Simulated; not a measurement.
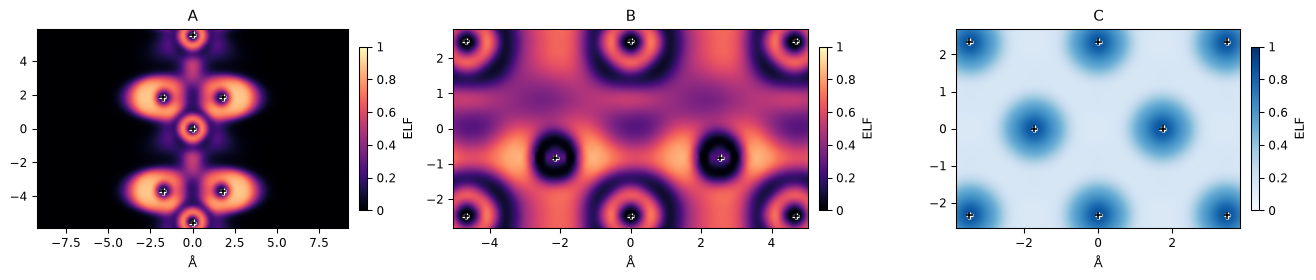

The ELF of 3 systems, each on a plane through atoms (crosses mark nuclei in the plane).

Method: DFT PBEsol, scalar-relativistic, plane waves, PAW.

System 1: TiAl, the (110) plane of the conventional cell. Space group P3m1; a structure from a database of computed crystals, not necessarily the ambient phase; changed on purpose from its base cell (all Ti atoms moved -0.200 Å, as atom 1 along Cartesian [0 0 1]); not relaxed (largest force 1.4 eV/Å); computed without spin polarisation.

```
CELL_PARAMETERS angstrom
2.86726 0.00000 0.00000
-1.43363 2.48312 0.00000
0.00000 0.00000 4.67808
ATOMIC_POSITIONS crystal
Ti 0.00000 0.00000 0.95725
Al 0.33333 0.66667 0.50000
```

System 2: WSe$_{2}$, the (110) plane of the conventional cell. Space group P-6m2; a cell that goes back to a database of computed crystals (as listed there, or changed since), not necessarily the ambient phase; not relaxed (largest force 1.2 eV/Å).

```
CELL_PARAMETERS angstrom
3.21418 0.00000 0.00000
-1.60709 2.78356 0.00000
0.00000 0.00000 17.75095
ATOMIC_POSITIONS crystal
W 0.00000 0.00000 0.00000
Se 0.33333 0.66667 0.09979
Se 0.33333 0.66667 0.90021
```

System 3: Ag, the (011̄) plane of the conventional cell. Space group I4/mmm; a structure from a database of computed crystals, not necessarily the ambient phase; changed on purpose from its base cell (strain +0.050 along x and y, -0.050 along z, atoms carried along); computed pressure about −10 GPa in this cell; computed without spin polarisation.

```
Ag
1.0
     3.47687    0.00000    0.00000
     0.00000    3.47687    0.00000
     0.00000    0.00000    3.14574
Ag
2
Direct
  0.00000 0.00000 0.00000
  0.50000 0.50000 0.50000
```

Match each panel to its system.

Answer. Panel A is system 2, WSe$_{2}$: the plane holds W and Se. W–Se (2.57 Å): the ELF is about 0.55 at the midpoint. Panel B is system 1, TiAl: the plane holds Ti and Al. Ti–Al (2.70 Å): the ELF is about 0.35 at the midpoint. Panel C is system 3, Ag: the plane holds Ag. Ag–Ag (2.92 Å): the ELF is about 0.15 at the midpoint (no shared electron pair shows on this line).

Time and hardware: 3 timed runs behind this (PBEsol single point) took 25 to 36 s of wall time each, on one thread of Intel Xeon at 2.5 GHz (Skylake/Cascade Lake). Launch command: `dft run input.yaml --threads 1 --pin off --max-ram 2560MiB --backend cpu --events-out ev --progress --plain --runs-dir out`. The hosts were shared, and the program was a development build.
